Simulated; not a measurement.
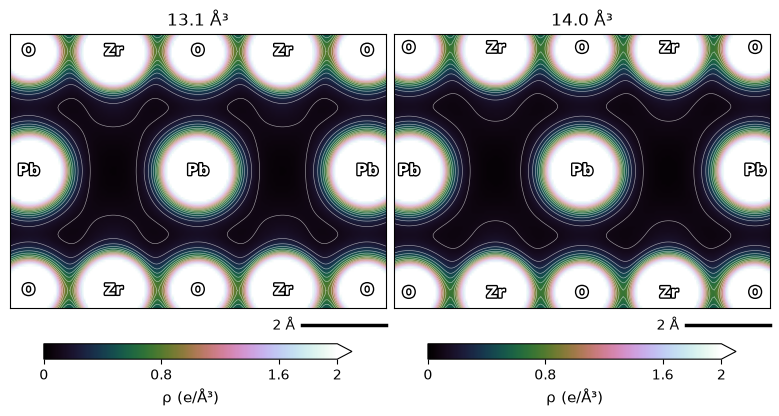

ZrPbO3. The valence charge density (pseudo) of cells scaled evenly to different volumes (given per atom above each panel), on the (110) plane of each (indices in the axes of the cell below), at one length scale and on one colour scale.

A structure from a database of computed crystals, not necessarily the ambient phase.

Level of theory: Kohn-Sham DFT of a periodic cell, r2SCAN, built-in PAW.

The largest cell:

```yaml
crystal:
  lattice:
    - [4.12141, 0.00000, 0.00000]
    - [0.00000, 4.12141, 0.00000]
    - [0.00000, 0.00000, 4.12141]
  atoms:
    - { symbol: Pb, position: [0.50000, 0.50000, 0.50000] }
    - { symbol: Zr, position: [0.00000, 0.00000, 0.00000] }
    - { symbol: O, position: [0.00000, 0.50000, 0.00000] }
    - { symbol: O, position: [0.00000, 0.00000, 0.50000] }
    - { symbol: O, position: [0.50000, 0.00000, 0.00000] }
```

| volume (Å³/atom) | Zr–O contact in the plane (Å) | ρ at its midpoint (e/Å³) | pressure (GPa) | gap on the mesh (eV) | 
| --- | --- | --- | --- | --- |
| 13.08 | 2.015 | 0.818 | 20.0 | 2.92 | 
| 13.66 | 2.044 | ? | ? | ? | 
| 14.00 | 2.061 | 0.731 | 5.0 | 2.90 | 

> What values belong in the row with question marks?

Over the known rows ln ρ falls by 2.44 per Å of Zr–O distance (the line through the two), which gives 0.762 e/Å³ at 2.044 Å; the calculation gives 0.762 e/Å³. For the pressure, a straight line in volume between the neighbouring rows gives 10.5 GPa; the calculation gives 10.0, lower because pressure rises ever faster on compression. For the gap on the mesh, a straight line in volume between the neighbouring rows gives 2.91 eV; the calculation gives 2.91.

Time and hardware: 3 timed runs behind this (r2SCAN cell relaxation; inputs of 5 atoms) needed 9.1 to 11 s of wall time each, on 2 threads of Intel Xeon 6975P-C (Granite Rapids). Launch command: `dft run input.yaml --threads 2 --pin off --max-ram 5632MiB --backend cpu --events-out ev --progress --plain --runs-dir out`. The hosts were shared with other jobs. The program was a development build.
